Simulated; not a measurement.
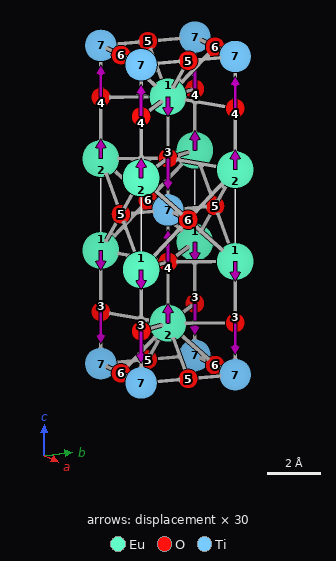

A relaxation of solid Eu$_{2}$TiO$_{4}$ (set up in I4/mmm) (coarse preliminary run). The starting structure is drawn; purple arrows show the displacements (the part carried along by the change of the cell is left out), magnified 30 times.

Style: ball-and-stick. Shown: the conventional cell (2 times the calculation's cell), slightly off an axis. Lengths and directions refer to the drawn axes.

Method: DFT PBEsol+U, scalar-relativistic, plane waves, PAW.

Input file:
```yaml
crystal:
  lattice:
    - [-1.95090451, 1.95090451, 6.19886193]
    - [1.95090451, -1.95090451, 6.19886193]
    - [1.95090451, 1.95090451, -6.19886193]
  atoms:
    - { symbol: Eu, position: [0.35580794, 0.35580794, 0.0], spin: 7.35 }
    - { symbol: Eu, position: [0.64419206, 0.64419206, 0.0], spin: 7.35 }
    - { symbol: O, position: [0.16300337, 0.16300337, 0.0] }
    - { symbol: O, position: [0.83699663, 0.83699663, 0.0] }
    - { symbol: O, position: [0.5, 0.0, 0.5] }
    - { symbol: O, position: [0.0, 0.5, 0.5] }
    - { symbol: Ti, position: [0.0, 0.0, 0.0] }
basis:
  ecutwfc: 420
kpoints:
  mp_grid: { grid: [8, 8, 8] }
hamiltonian:
  xc: pbesol
  hubbard:
    sites:
      - { species: Eu, l: f, u_eff: 7.0 }
      - { species: Ti, l: d, u_eff: 4.0 }
scf:
  occupations: { method: gaussian, width: 0.1 }
output:
  forces: true
  stress: true
  eigenvalues: true
  populations: true
  hubbard: { sites: [{ species: Eu, l: f }] }
magnetization:
  spin_polarized: true
relax:
  adjacent_minimum: "off"
  f_tol: 0.05
  max_steps: 80
  cell: { stress_tol: 0.5 }
```

Command:
```bash
dft run input.yaml --threads 8 --pin off --max-ram 14336MiB --backend cpu --events-out ev --progress --plain --runs-dir out
```

**Atoms of which element are displaced furthest, and by how much?**

Oxygen: up to 0.043 Å, against 0.027 Å for europium.

**What happened in the run?**

The largest moves relative to the cell, 0.043 Å, are those of O3 and O4. O4 goes along +c. By element the largest moves are O 0.043 Å, Eu 0.027 Å. Ti stays in place. The drawn cell changes as follows: a = b 3.902 → 3.878 Å (−0.6 %), c 12.398 → 12.473 Å (+0.6 %); the volume changes by −0.6 %. Among the contacts that change: Eu1–Eu2 3.575 → 3.651 Å, O3–Ti7 2.021 → 1.990 Å, Eu1–O3 2.390 → 2.421 Å, Eu1–O4 2.769 → 2.747 Å. Among the angles between lasting bonds that change: Eu1–O4–Eu1 170.3° → 173.1°. The space group stays I4/mmm (No. 139). Over 3 accepted moves (5 points after the start) the energy falls by 6.2 meV per atom. The largest force component goes from 0.75 to 0.039 eV/Å. Pressure: −1.66 GPa at the start and −0.06 GPa at the end. The line search rejected the trial step at point 1 of the run. The SCF was repeated once at an unchanged geometry on a basis and grid sized afresh for the cell, which shifted the energy by 0.3 meV per atom at most.

The PBEsol+U cell relaxation behind this (7 atoms in its input) took 49 s (wall time) on 8 threads of Arm Neoverse V1, with a peak memory of 1.1 GiB. The host was shared, and the program was a development build.
